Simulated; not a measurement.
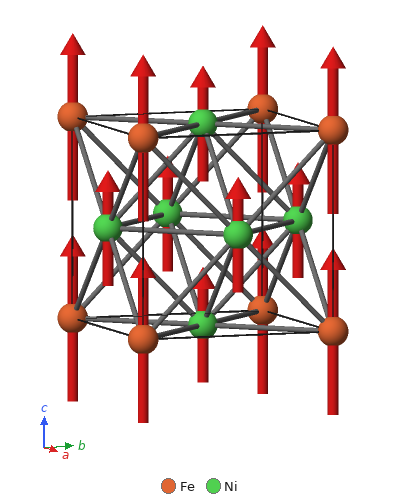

Shown here is a ball-and-stick view of the crystal, taken slightly off an axis. The simulation cell is drawn as a box. Arrows are the site magnetic moments above 0.25 μB; longer means larger, and red and blue are up and down (without spin-orbit coupling the axis itself is arbitrary).

This is the state reached for FeNi3. Setup: DFT PBE, scalar-relativistic, plane waves, PAW; a plane-wave cutoff of 420 eV, k-point mesh 14×14×14, Gaussian smearing of 0.1 eV, collinear spins.

How are the moments ordered?

Answer. Ferromagnetic (within this cell). Site moments: 1 Fe +2.9 μB and 3 Ni +0.7 μB. The net spin moment of the whole cell is 4.8 μB.

Starting structure: a structure listed in the Materials Project. Relaxation method: unnamed code, DFT PBE, scalar-relativistic, plane waves, PAW.

The PBE cell relaxation behind this (4 atoms in its input) needed 93 s of wall time on one thread of Arm Neoverse V1, with a peak memory of 0.61 GiB. The host was shared, so the time is rough. The program was a development build.
